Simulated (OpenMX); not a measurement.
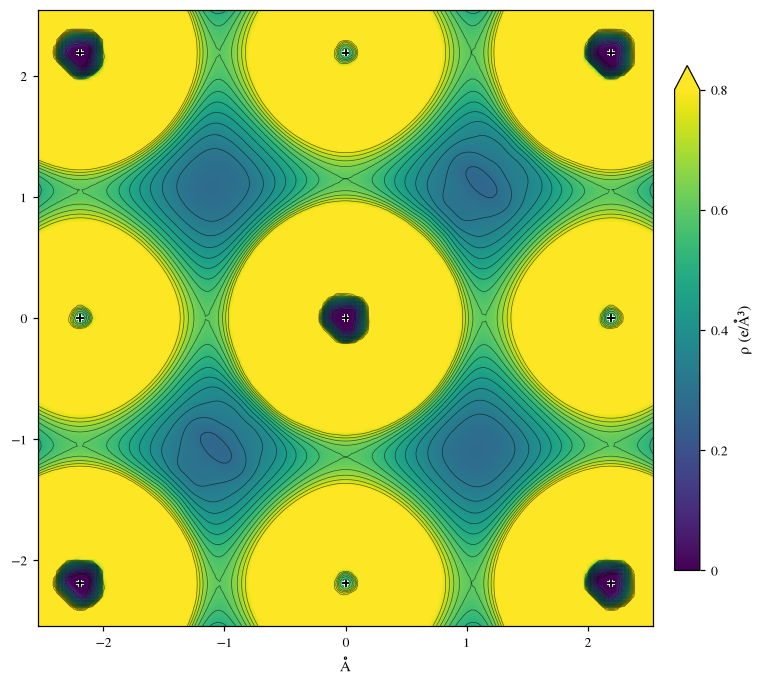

The valence charge density (pseudo) on a plane through atoms (crosses mark nuclei in the plane).

Theory: Kohn-Sham DFT of a periodic cell, PBE, OpenMX 2013 PBE set (OpenMX 3.8.5).

Candidates:
A. WC, a = 4.39 Å, b = 4.39 Å, c = 4.39 Å, α = 90.00°, β = 90.00°, γ = 90.00°. Space group Fm-3m; a structure from a database of computed crystals, not necessarily the ambient phase.
B. CsI, a = 4.57 Å, b = 4.57 Å, c = 4.57 Å, α = 90.00°, β = 90.00°, γ = 90.00°. Space group P4mm; changed on purpose from its base cell (atom 2 moved by [0.05, 0.0, 0.0] A).
C. Al₂O₃, a = 5.15 Å, b = 5.28 Å, c = 5.28 Å, α = 65.83°, β = 69.08°, γ = 69.08°. Space group P1; a structure from a database of computed crystals, not necessarily the ambient phase; changed on purpose from its base cell (atoms moved at random by about 0.05 A); not relaxed (largest force 1.5 eV/Å).

### Which candidate gave the map?

Candidate A: WC on the (010) plane of the conventional cell, which holds W and C. W–C (2.19 Å): ρ at the midpoint is about 0.61 e/Å³.

Timing: 3 timed runs behind this (PBE single point; inputs of 2 to 10 atoms) took 1.8 to 6.8 min of wall time each, on one thread of various AMD EPYC and Arm Neoverse processors. Launch command of the longest: `openmx Al2O3.dat -nt 1 > Al2O3.std`. The hosts were shared with other jobs.
